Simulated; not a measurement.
Al$_{16}$P$_{16}$C (cell charge +3, with a compensating background) (cell with a defect)

Input

```
crystal:
  lattice:
    - [-5.5073398843, 5.5073398843, -5.5073398843]
    - [5.5073398843, -5.5073398843, -5.5073398843]
    - [-5.5073398843, -5.5073398843, 5.5073398843]
  atoms:
    - { symbol: Al, position: [0.5, 0.2396120091, 0.2396120091], spin: 0.091 }
    - { symbol: Al, position: [0.2396120091, 0.2396120091, 0.5], spin: 0.091 }
    - { symbol: Al, position: [0.0, 0.25, 0.75] }
    - { symbol: Al, position: [0.75, 0.0, 0.25] }
    - { symbol: Al, position: [0.75, 0.25, 0.0] }
    - { symbol: Al, position: [0.5, 0.0004558857, 0.5] }
    - { symbol: Al, position: [0.25, 0.0, 0.75] }
    - { symbol: Al, position: [0.0, 0.75, 0.25] }
    - { symbol: Al, position: [0.9995441143, 0.9995441143, 0.9995441143] }
    - { symbol: Al, position: [0.7603879909, 0.7603879909, 0.5], spin: 0.091 }
    - { symbol: Al, position: [0.5, 0.7603879909, 0.7603879909], spin: 0.091 }
    - { symbol: Al, position: [0.2396120091, 0.5, 0.2396120091], spin: 0.091 }
    - { symbol: Al, position: [0.25, 0.75, 0.0] }
    - { symbol: Al, position: [0.0004558857, 0.5, 0.5] }
    - { symbol: Al, position: [0.7603879909, 0.5, 0.7603879909], spin: 0.091 }
    - { symbol: Al, position: [0.5, 0.5, 0.0004558857] }
    - { symbol: P, position: [0.5, -0.0050743799, 0.2498374839] }
    - { symbol: P, position: [0.2498374839, -0.0050743799, 0.5] }
    - { symbol: P, position: [0.0050743799, 0.0050743799, 0.7549118639] }
    - { symbol: P, position: [0.7501625161, 0.7501625161, 0.2450881361] }
    - { symbol: P, position: [0.7549118639, 0.0050743799, 0.0050743799] }
    - { symbol: P, position: [0.5, 0.7305778911, 0.5], spin: 0.091 }
    - { symbol: P, position: [0.2450881361, 0.7501625161, 0.7501625161] }
    - { symbol: P, position: [-0.0050743799, 0.5, 0.2498374839] }
    - { symbol: P, position: [0.0050743799, 0.7549118639, 0.0050743799] }
    - { symbol: P, position: [0.7305778911, 0.5, 0.5], spin: 0.091 }
    - { symbol: P, position: [0.5, 0.5, 0.7305778911], spin: 0.091 }
    - { symbol: P, position: [0.2694221089, 0.2694221089, 0.2694221089], spin: 0.091 }
    - { symbol: P, position: [0.2498374839, 0.5, -0.0050743799] }
    - { symbol: P, position: [-0.0050743799, 0.2498374839, 0.5] }
    - { symbol: P, position: [0.7501625161, 0.2450881361, 0.7501625161] }
    - { symbol: P, position: [0.5, 0.2498374839, -0.0050743799] }
    - { symbol: C, position: [0.5, 0.5, 0.5], spin: 0.091 }
  host:
    lattice:
      - [0.0, 2.7536699422, 2.7536699422]
      - [2.7536699422, 0.0, 2.7536699422]
      - [2.7536699422, 2.7536699422, 0.0]
    atoms:
      - { symbol: Al, position: [0.0, 0.0, 0.0] }
      - { symbol: P, position: [0.75, 0.75, 0.75] }
total_charge: 3
basis:
  ecutwfc: 420
  xc_grid: 2
kpoints:
  mp_grid: { grid: [2, 2, 2], shift: [0.5, 0.5, 0.5] }
hamiltonian:
  xc: pbe
scf:
  occupations: { method: gaussian, width: 0.01 }
output:
  forces: true
  stress: false
  eigenvalues: true
  populations: true
  charged_corrections:
    defect_position: [0.5, 0.5, 0.5]
    epsilon: [[10.3826, 0.0, 0.0], [0.0, 10.3826, 0.0], [0.0, 0.0, 10.3826]]
  write_density: true
  write_potential: true
  elf: true
  volumetric_format: npy
magnetization:
  spin_polarized: true
relax:
  adjacent_minimum: "off"
  f_tol: 0.025
  max_steps: 45
```

Command:

```sh
dft run input.yaml --threads 4 --pin off --max-ram 6144MiB --backend cpu --events-out ev --progress --plain --runs-dir out
```

The fields are those of the relaxed geometry.

Spin-polarised.

Theory: DFT PBE, scalar-relativistic, plane waves, PAW.

What can the converged valence pseudo-density and electron localisation function tell about the bonding?

Answer. P–C (2.05 Å): the density is about 0.72 e/Å³ at the midpoint; the ELF peaks at about 0.85 between the atoms.
Al–P (2.36 Å): ρ is about 0.51 e/Å³ halfway; the ELF peaks at about 0.95 between the atoms.
Al–P (2.40 Å): the density is about 0.48 e/Å³ at the midpoint; the ELF peaks at about 0.95 between the atoms.

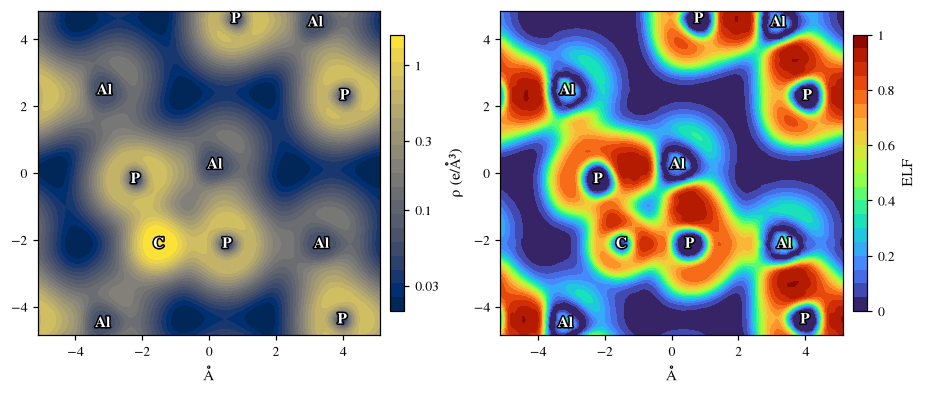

Computed valence pseudo-density and electron localisation function on the (001) plane of the calculation cell, in this order. 

Core electrons are frozen (PAW), and the valence fields are smoothed inside the atomic spheres.

Run time: the PBE relaxation behind this (33 atoms in its input) took 95 s of wall time on 4 threads of Arm Neoverse V1, with a peak memory of 1.5 GiB. The machine was shared with other jobs. The program was a development build.
